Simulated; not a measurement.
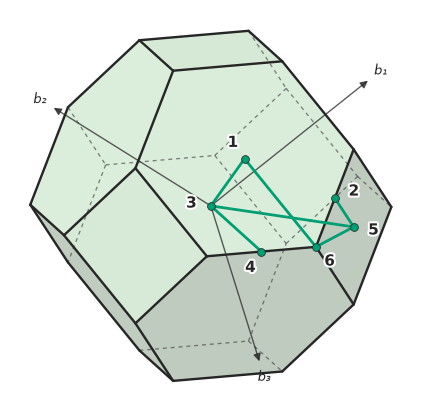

Crystal: ScH₂, the end point of a relaxation with the program, DFT LDA, scalar-relativistic, plane waves, PAW. The first Brillouin zone of a face-centred cubic lattice (cF; extended symbol cF2) is drawn with its special points numbered. Symmetry computed with spglib at a tolerance of 0.002 Å; standard conventional cell.

a = 4.684 Å, b = 4.684 Å, c = 4.684 Å, α = 90.00°, β = 90.00°, γ = 90.00°.

Labels and path follow the convention of Hinuma et al. (2017), as computed by seekpath; the arrows show the directions of the reciprocal primitive vectors b₁, b₂, b₃, in which coordinates are given.

Give the label and coordinates of each numbered point.

```tsv
no.	label	coordinates
1	L	(1/2, 1/2, 1/2)
2	U	(5/8, 1/4, 5/8)
3	Γ	(0, 0, 0)
4	K	(3/8, 3/8, 3/4)
5	X	(1/2, 0, 1/2)
6	W	(1/2, 1/4, 3/4)
```

The LDA cell relaxation behind this (3 atoms in its input) took 16 s of wall time on one thread (processor not recorded). The program was a development build.
